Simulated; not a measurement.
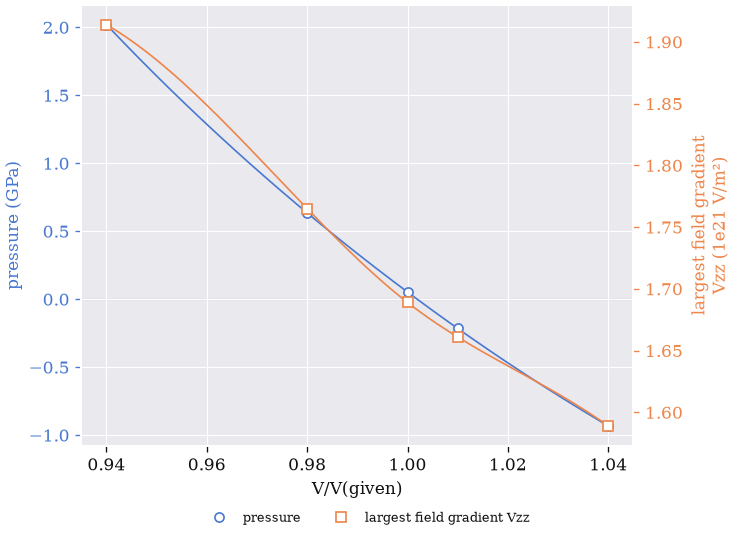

Plotted: pressure and largest field gradient Vzz against V/V(given) for PbI₂, space group P-3m1 (No. 164).

Cell as given: a = 4.555 Å, b = 4.555 Å, c = 6.977 Å, α = 90.00°, β = 90.00°, γ = 120.00°; 3 atoms.

Computed with an electronic-structure code: periodic Kohn-Sham DFT of a crystal at fixed atoms, scaled to the stated factor times the given cell; pressure positive in compression. Level: PBEsol, no spin-orbit coupling.

- method: frozen-core PAW
- relativity: scalar
- k mesh: 8×8×5
- occupations: Fermi–Dirac
- smearing width: 0.02 eV
- wave cutoff: 420 eV
- PAW set: soft_2

V(given) is 41.79 Å³/atom.

### What does the pressure do across the range?

It falls from 2.020 GPa at V/V(given) 0.94 to −0.932 GPa at 1.04, and changes sign near 1.00.

### What does the largest field gradient Vzz do across the range?

It falls from 1.914 1e21 V/m² at V/V(given) 0.94 to 1.589 1e21 V/m² at 1.04.

Limits of the calculation: PAW files made with PBE; field gradient without spin-orbit coupling on heavy atoms; no spin-orbit coupling on heavy atoms; the atomic fractions, and in a volume scan the shape, are frozen while scaling, which makes layered, chain and framework solids too stiff.

Cost: 5 timed runs behind this (inputs of 3 atoms) took 6.9 to 32 s of wall time each (median 7 s), on one thread of AMD EPYC 7R43 (Zen 3). Launch command: `dft run input.yaml --threads 1 --pin off --max-ram 4096MiB --backend cpu --events-out ev --progress --plain --runs-dir out`. The hosts were shared with other jobs. The program was a development build.
